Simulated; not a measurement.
**Run report: Si4N, geometry relaxation (part 3 of 3)**

Si4N (slab, 10 atoms in the cell); DFT PBEsol, scalar-relativistic, plane waves, PAW, no spin polarisation; cutoff 420 eV, 8×6×1 k-mesh, Gaussian smearing of 0.05 eV. The structure derives from an entry of the Crystallography Open Database. The input holds or restrains some coordinates. It belongs to a series of runs on one base structure; here: N2 put at a bridge Si-Si site.

Geometry of the input (Å; fractional positions):
```
3.8417  0.0000  0.0000
0.0000  5.4330  0.0000
0.0000  0.0000  25.8626
Si 0.5000  0.0000  0.3287
Si 0.0000  0.2500  0.3287
Si 0.0000  0.5000  0.4029
Si 0.5000  0.7500  0.4029
Si 0.5000  0.0046  0.4773
Si 0.0000  0.2454  0.4773
Si 0.0000  0.5107  0.5465
Si 0.5000  0.7393  0.5465
N  0.5000  0.5107  0.6084
N  0.5000  0.5107  0.6509
```

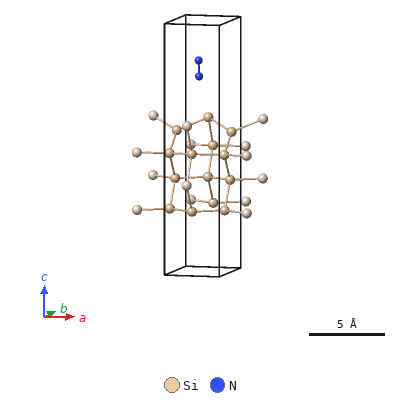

*The geometry at step 24 of the log (ball-and-stick view of the cell of the calculation, with the vacuum cut short, seen slightly off an axis; neighbours outside the cell are drawn fainter).*

Trajectory as extended XYZ, continued:
```
10
Lattice="3.8417 0.0000 0.0000 0.0000 5.4330 0.0000 0.0000 0.0000 25.8626" Properties=species:S:1:pos:R:3:forces:R:3 step=10 energy=-5724.34433
Si    1.9209    0.0000    8.5000    0.0000   0.5829   0.4048
Si    0.0000    1.3583    8.5000    0.0000  -0.6814  -0.0661
Si    0.0000    2.7165   10.4209    0.0000   0.1479  -0.0601
Si    1.9209    4.0748   10.4209    0.0000  -0.0477  -0.2814
Si    1.9209   -0.0633   12.4224    0.0000   0.0264  -0.0137
Si    0.0000    1.2672   12.2759    0.0000  -0.0078  -0.0160
Si    0.0000    3.1318   13.6322    0.0000  -0.0228   0.0033
Si    1.9209    4.1745   14.4525    0.0000   0.0131   0.0056
N     1.9209    2.0129   17.1818    0.0000   0.0074   0.0557
N     1.9209    2.2603   18.2544    0.0000  -0.0180  -0.0321
10
Lattice="3.8417 0.0000 0.0000 0.0000 5.4330 0.0000 0.0000 0.0000 25.8626" Properties=species:S:1:pos:R:3:forces:R:3 step=12 energy=-5724.34447 accepted=F
Si    1.9209    0.0000    8.5000    0.0000   0.5838   0.4148
Si    0.0000    1.3583    8.5000    0.0000  -0.6802  -0.0721
Si    0.0000    2.7165   10.4209    0.0000   0.1505  -0.0757
Si    1.9209    4.0748   10.4209    0.0000  -0.0380  -0.2497
Si    1.9209   -0.0632   12.4286    0.0000  -0.0585  -0.0131
Si    0.0000    1.2625   12.2692    0.0000   0.0049   0.0243
Si    0.0000    3.1139   13.6442    0.0000   0.0450   0.0140
Si    1.9209    4.1676   14.4625    0.0000  -0.0008  -0.0465
N     1.9209    2.0010   17.4545    0.0000  -0.0138  -1.0013
N     1.9209    2.0082   18.5479    0.0000   0.0070   1.0031
10
Lattice="3.8417 0.0000 0.0000 0.0000 5.4330 0.0000 0.0000 0.0000 25.8626" Properties=species:S:1:pos:R:3:forces:R:3 step=14 energy=-5724.34808
Si    1.9209    0.0000    8.5000    0.0000   0.5845   0.4102
Si    0.0000    1.3583    8.5000    0.0000  -0.6805  -0.0685
Si    0.0000    2.7165   10.4209    0.0000   0.1461  -0.0639
Si    1.9209    4.0748   10.4209    0.0000  -0.0443  -0.2682
Si    1.9209   -0.0626   12.4244    0.0000  -0.0139  -0.0102
Si    0.0000    1.2657   12.2741    0.0000   0.0050   0.0001
Si    0.0000    3.1236   13.6406    0.0000   0.0087   0.0057
Si    1.9209    4.1738   14.4572    0.0000  -0.0005  -0.0094
N     1.9209    1.9858   17.4087    0.0000   0.0099   0.2447
N     1.9209    2.0498   18.5089    0.0000  -0.0150  -0.2406
10
Lattice="3.8417 0.0000 0.0000 0.0000 5.4330 0.0000 0.0000 0.0000 25.8626" Properties=species:S:1:pos:R:3:forces:R:3 step=16 energy=-5724.34865
Si    1.9209    0.0000    8.5000    0.0000   0.5854   0.4099
Si    0.0000    1.3583    8.5000    0.0000  -0.6813  -0.0680
Si    0.0000    2.7165   10.4209    0.0000   0.1448  -0.0635
Si    1.9209    4.0748   10.4209    0.0000  -0.0473  -0.2724
Si    1.9209   -0.0634   12.4238    0.0000  -0.0053  -0.0021
Si    0.0000    1.2660   12.2744    0.0000   0.0017   0.0022
Si    0.0000    3.1238   13.6417    0.0000   0.0036   0.0021
Si    1.9209    4.1742   14.4579    0.0000   0.0004  -0.0078
N     1.9209    1.9409   17.4928    0.0000   0.0008   0.0340
N     1.9209    1.9768   18.5927    0.0000  -0.0029  -0.0342
10
Lattice="3.8417 0.0000 0.0000 0.0000 5.4330 0.0000 0.0000 0.0000 25.8626" Properties=species:S:1:pos:R:3:forces:R:3 step=18 energy=-5724.34874
Si    1.9209    0.0000    8.5000    0.0000   0.5858   0.4095
Si    0.0000    1.3583    8.5000    0.0000  -0.6813  -0.0676
Si    0.0000    2.7165   10.4209    0.0000   0.1462  -0.0644
Si    1.9209    4.0748   10.4209    0.0000  -0.0486  -0.2762
Si    1.9209   -0.0630   12.4227    0.0000   0.0003  -0.0002
Si    0.0000    1.2668   12.2748    0.0000  -0.0003   0.0013
Si    0.0000    3.1252   13.6413    0.0000  -0.0008   0.0006
Si    1.9209    4.1755   14.4568    0.0000   0.0005  -0.0013
N     1.9209    1.9185   17.5290    0.0000  -0.0007   0.0593
N     1.9209    1.9073   18.6297    0.0000  -0.0011  -0.0611
10
Lattice="3.8417 0.0000 0.0000 0.0000 5.4330 0.0000 0.0000 0.0000 25.8626" Properties=species:S:1:pos:R:3:forces:R:3 step=20 energy=-5724.34884
Si    1.9209    0.0000    8.5000    0.0000   0.5860   0.4096
Si    0.0000    1.3583    8.5000    0.0000  -0.6807  -0.0674
Si    0.0000    2.7165   10.4209    0.0000   0.1461  -0.0639
Si    1.9209    4.0748   10.4209    0.0000  -0.0495  -0.2782
Si    1.9209   -0.0625   12.4220    0.0000   0.0015   0.0010
Si    0.0000    1.2673   12.2753    0.0000  -0.0004  -0.0010
Si    0.0000    3.1255   13.6421    0.0000  -0.0006  -0.0004
Si    1.9209    4.1765   14.4560    0.0000   0.0000   0.0020
N     1.9209    1.8987   17.5200    0.0000  -0.0053   0.0914
N     1.9209    1.8455   18.6196    0.0000   0.0026  -0.0912
10
Lattice="3.8417 0.0000 0.0000 0.0000 5.4330 0.0000 0.0000 0.0000 25.8626" Properties=species:S:1:pos:R:3:forces:R:3 step=22 energy=-5724.34903
Si    1.9209    0.0000    8.5000    0.0000   0.5859   0.4100
Si    0.0000    1.3583    8.5000    0.0000  -0.6806  -0.0675
Si    0.0000    2.7165   10.4209    0.0000   0.1451  -0.0631
Si    1.9209    4.0748   10.4209    0.0000  -0.0491  -0.2769
Si    1.9209   -0.0626   12.4223    0.0000  -0.0003   0.0011
Si    0.0000    1.2672   12.2754    0.0000   0.0001  -0.0009
Si    0.0000    3.1248   13.6429    0.0000   0.0009  -0.0009
Si    1.9209    4.1763   14.4565    0.0000  -0.0007   0.0005
N     1.9209    1.8413   17.5074    0.0000  -0.0080   0.1155
N     1.9209    1.7566   18.6052    0.0000   0.0065  -0.1177
10
Lattice="3.8417 0.0000 0.0000 0.0000 5.4330 0.0000 0.0000 0.0000 25.8626" Properties=species:S:1:pos:R:3:forces:R:3 step=24 energy=-5724.34917
Si    1.9209    0.0000    8.5000    0.0000   0.5858   0.4099
Si    0.0000    1.3583    8.5000    0.0000  -0.6807  -0.0675
Si    0.0000    2.7165   10.4209    0.0000   0.1455  -0.0635
Si    1.9209    4.0748   10.4209    0.0000  -0.0487  -0.2765
Si    1.9209   -0.0627   12.4225    0.0000  -0.0001   0.0002
Si    0.0000    1.2671   12.2753    0.0000   0.0001  -0.0003
Si    0.0000    3.1251   13.6425    0.0000   0.0003  -0.0003
Si    1.9209    4.1762   14.4566    0.0000  -0.0004   0.0001
N     1.9209    1.8235   17.4938    0.0000  -0.0104   0.1078
N     1.9209    1.7118   18.5892    0.0000   0.0086  -0.1098
10
Lattice="3.8417 0.0000 0.0000 0.0000 5.4330 0.0000 0.0000 0.0000 25.8626" Properties=species:S:1:pos:R:3:forces:R:3 step=26 energy=-5724.34938
Si    1.9209    0.0000    8.5000    0.0000   0.5857   0.4099
Si    0.0000    1.3583    8.5000    0.0000  -0.6808  -0.0675
Si    0.0000    2.7165   10.4209    0.0000   0.1463  -0.0642
Si    1.9209    4.0748   10.4209    0.0000  -0.0484  -0.2764
Si    1.9209   -0.0627   12.4225    0.0000  -0.0004  -0.0006
Si    0.0000    1.2670   12.2751    0.0000   0.0001   0.0003
Si    0.0000    3.1252   13.6420    0.0000   0.0001   0.0006
Si    1.9209    4.1760   14.4566    0.0000   0.0001  -0.0010
N     1.9209    1.7806   17.4514    0.0000  -0.0356   0.2121
N     1.9209    1.6016   18.5386    0.0000   0.0326  -0.2132
10
Lattice="3.8417 0.0000 0.0000 0.0000 5.4330 0.0000 0.0000 0.0000 25.8626" Properties=species:S:1:pos:R:3:forces:R:3 step=28 energy=-5724.34962
Si    1.9209    0.0000    8.5000    0.0000   0.5861   0.4096
Si    0.0000    1.3583    8.5000    0.0000  -0.6807  -0.0671
Si    0.0000    2.7165   10.4209    0.0000   0.1485  -0.0654
Si    1.9209    4.0748   10.4209    0.0000  -0.0481  -0.2781
Si    1.9209   -0.0617   12.4216    0.0000   0.0019  -0.0001
Si    0.0000    1.2682   12.2757    0.0000  -0.0003  -0.0001
Si    0.0000    3.1272   13.6419    0.0000  -0.0023   0.0006
Si    1.9209    4.1783   14.4561    0.0000  -0.0018   0.0018
N     1.9209    1.7807   17.4637    0.0000  -0.0021   0.0022
N     1.9209    1.5604   18.5417    0.0000  -0.0013  -0.0028
10
Lattice="3.8417 0.0000 0.0000 0.0000 5.4330 0.0000 0.0000 0.0000 25.8626" Properties=species:S:1:pos:R:3:forces:R:3 step=29 energy=-5724.34962
Si    1.9209    0.0000    8.5000    0.0000   0.5861   0.4096
Si    0.0000    1.3583    8.5000    0.0000  -0.6807  -0.0671
Si    0.0000    2.7165   10.4209    0.0000   0.1485  -0.0653
Si    1.9209    4.0748   10.4209    0.0000  -0.0481  -0.2781
Si    1.9209   -0.0617   12.4216    0.0000   0.0019  -0.0001
Si    0.0000    1.2682   12.2757    0.0000  -0.0003  -0.0001
Si    0.0000    3.1272   13.6419    0.0000  -0.0022   0.0006
Si    1.9209    4.1783   14.4561    0.0000  -0.0018   0.0018
N     1.9209    1.7807   17.4637    0.0000  -0.0020   0.0021
N     1.9209    1.5604   18.5417    0.0000  -0.0013  -0.0032
10
Lattice="3.8417 0.0000 0.0000 0.0000 5.4330 0.0000 0.0000 0.0000 25.8626" Properties=species:S:1:pos:R:3:forces:R:3 step=31 energy=-5724.34994
Si    1.9209    0.0000    8.5000    0.0000   0.5860   0.4099
Si    0.0000    1.3583    8.5000    0.0000  -0.6806  -0.0673
Si    0.0000    2.7165   10.4209    0.0000   0.1464  -0.0642
Si    1.9209    4.0748   10.4209    0.0000  -0.0497  -0.2787
Si    1.9209   -0.0624   12.4218    0.0000   0.0013   0.0041
Si    0.0000    1.2676   12.2754    0.0000  -0.0007   0.0005
Si    0.0000    3.1254   13.6431    0.0000  -0.0011  -0.0015
Si    1.9209    4.1770   14.4564    0.0000  -0.0015  -0.0009
N     1.9209    1.6630   17.4462    0.0000   0.0043  -0.0037
N     1.9209    1.4153   18.5182    0.0000  -0.0040   0.0009
10
Lattice="3.8417 0.0000 0.0000 0.0000 5.4330 0.0000 0.0000 0.0000 25.8626" Properties=species:S:1:pos:R:3:forces:R:3 step=33 energy=-5724.34798 accepted=F
Si    1.9209    0.0000    8.5000    0.0000   0.5860   0.4107
Si    0.0000    1.3583    8.5000    0.0000  -0.6805  -0.0677
Si    0.0000    2.7165   10.4209    0.0000   0.1430  -0.0626
Si    1.9209    4.0748   10.4209    0.0000  -0.0516  -0.2787
Si    1.9209   -0.0637   12.4225    0.0000   0.0001   0.0046
Si    0.0000    1.2662   12.2749    0.0000  -0.0005   0.0006
Si    0.0000    3.1226   13.6440    0.0000   0.0021  -0.0028
Si    1.9209    4.1745   14.4566    0.0000   0.0012  -0.0028
N     1.9209    1.5771   17.4367    0.0000  -0.2578   0.7610
N     1.9209    1.2192   18.4832    0.0000   0.2581  -0.7623
10
Lattice="3.8417 0.0000 0.0000 0.0000 5.4330 0.0000 0.0000 0.0000 25.8626" Properties=species:S:1:pos:R:3:forces:R:3 step=35 energy=-5724.35018
Si    1.9209    0.0000    8.5000    0.0000   0.5859   0.4105
Si    0.0000    1.3583    8.5000    0.0000  -0.6806  -0.0677
Si    0.0000    2.7165   10.4209    0.0000   0.1438  -0.0631
Si    1.9209    4.0748   10.4209    0.0000  -0.0511  -0.2786
Si    1.9209   -0.0635   12.4224    0.0000   0.0002   0.0036
Si    0.0000    1.2663   12.2749    0.0000  -0.0005   0.0007
Si    0.0000    3.1232   13.6434    0.0000   0.0013  -0.0021
Si    1.9209    4.1747   14.4565    0.0000   0.0007  -0.0027
N     1.9209    1.5832   17.4255    0.0000  -0.0641   0.1955
N     1.9209    1.2273   18.4681    0.0000   0.0648  -0.1969
10
Lattice="3.8417 0.0000 0.0000 0.0000 5.4330 0.0000 0.0000 0.0000 25.8626" Properties=species:S:1:pos:R:3:forces:R:3 step=37 energy=-5724.35040
Si    1.9209    0.0000    8.5000    0.0000   0.5861   0.4103
Si    0.0000    1.3583    8.5000    0.0000  -0.6806  -0.0675
Si    0.0000    2.7165   10.4209    0.0000   0.1454  -0.0640
Si    1.9209    4.0748   10.4209    0.0000  -0.0506  -0.2794
Si    1.9209   -0.0628   12.4219    0.0000   0.0011   0.0034
Si    0.0000    1.2670   12.2751    0.0000  -0.0006   0.0006
Si    0.0000    3.1244   13.6431    0.0000  -0.0001  -0.0018
Si    1.9209    4.1760   14.4561    0.0000  -0.0008  -0.0015
N     1.9209    1.5712   17.4272    0.0000   0.0030  -0.0025
N     1.9209    1.1890   18.4589    0.0000  -0.0031   0.0022
```

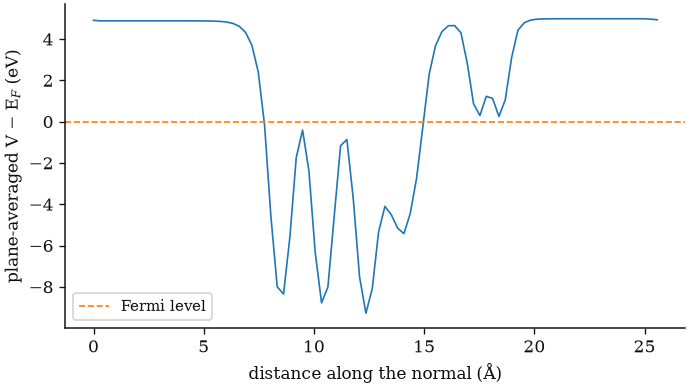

*Plane average of the electrostatic potential energy of an electron across the cell, from the Fermi level.*

The vacuum level lies 4.98 eV above the Fermi level on the upper side and 4.88 eV on the lower.

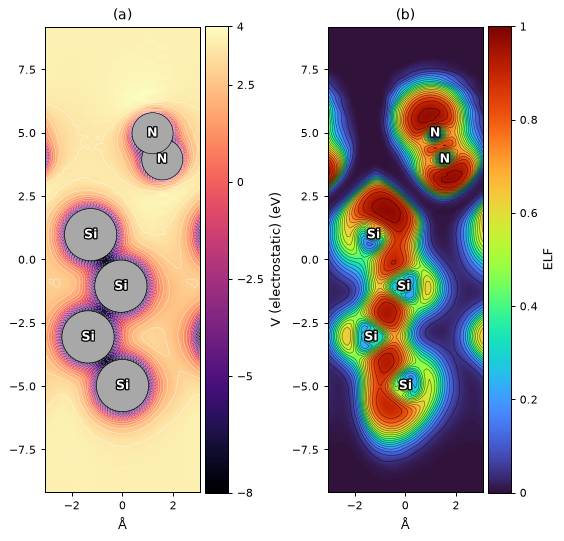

*(a) electrostatic potential (local pseudopotential plus Hartree) felt by an electron; (b) electron localisation function on the (100) plane of the calculation cell, a cut from vacuum to vacuum. Grey discs, where drawn, cover atomic cores.*

Atoms in the plane: Si and N. N–N (1.10 Å): the ELF peaks at about 0.85 between the atoms (inside overlapping PAW spheres, so only a guide) (a multiple bond by its length, whose ELF region spreads away from the axis). Si–Si (2.35 Å): the ELF peaks at about 0.95 between the atoms, which marks a shared electron pair. In a PAW calculation such maps are meaningful between the atoms, not at the nuclei.

Key numbers:

```json
{"quantity": "outcome", "value": "converged under the restraints of the input"}
{"quantity": "electrons treated", "value": "42"}
{"quantity": "free energy", "value": "−5724.3504 eV"}
{"quantity": "work function, top face", "value": "4.98 eV"}
{"quantity": "work function, bottom face", "value": "4.88 eV"}
{"quantity": "Fermi energy", "value": "−1.258 eV"}
{"quantity": "gap on the k-point mesh", "value": "none (metallic)"}
{"quantity": "final volume", "value": "539.81 Å³"}
{"quantity": "work function (upper face)", "value": "4.98 eV"}
{"quantity": "largest force (length of the vector) at the end, held atoms and coordinates included", "value": "0.715 eV/Å"}
{"quantity": "wall time", "value": "12 min (CPU time 23 min)"}
{"quantity": "peak memory", "value": "0.82 GiB"}
```

Notes:

Warnings of the run: the exchange-correlation potential is rough where the density is thin.

Hardware: 2 threads of Intel Xeon Platinum 8488C (Sapphire Rapids). The host was shared, and the program was a development build.
